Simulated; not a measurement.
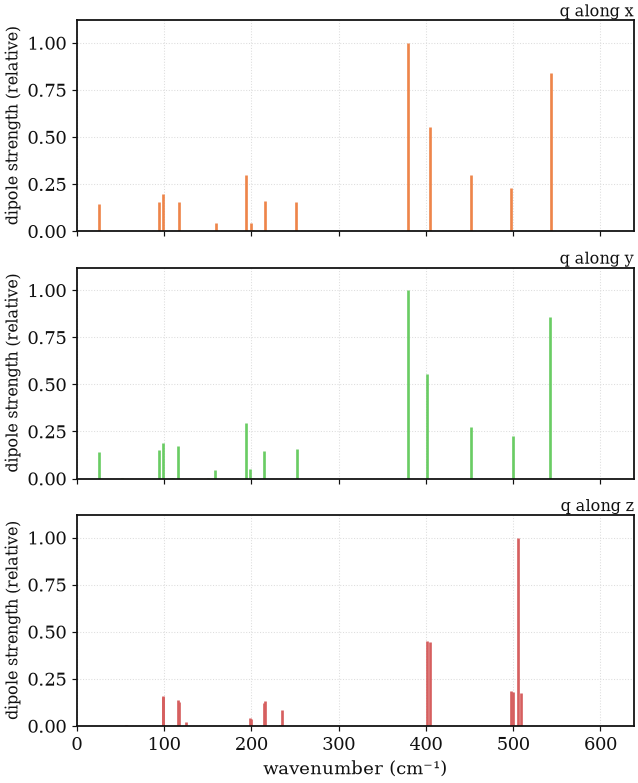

The plot gives the computed polar optical modes, transverse and longitudinal, for each direction of approach to the zone centre. Each panel is scaled to its strongest line.

Computed with an electronic-structure code: optical phonons of an insulator on the approach to the zone centre along x, y and z with the field of polar modes, imaginary frequencies are negative; plane waves with PAW datasets. Level: PBE, no spin polarisation.

### For which of these solids was it computed?
A. Ga₄AsP₃, P-43m (No. 215), 21.5 Å³/atom
B. GeF₂, P2_12_12_1 (No. 19), 18.9 Å³/atom
C. Mo₃WSe₈, P-6m2 (No. 187), 25.9 Å³/atom

B, GeF₂: strongest line at 505.6, highest clear line at 542.8 cm⁻¹. The others give: Ga₄AsP₃, strongest line at 338.6, highest clear line at 365.3 cm⁻¹; Mo₃WSe₈, strongest line at 277.1, highest clear line at 280.5 cm⁻¹.

For Ga₄AsP₃, limits of the calculation: response not fully shown to be converged on the k mesh.

Time and hardware: 3 timed runs behind this (PBE phonon) needed 4.7 to 33 min of wall time each, on 1 to 4 threads of Arm Neoverse V1 or Intel Xeon 6975P-C (Granite Rapids). The hosts were shared with other jobs. The program was a development build.
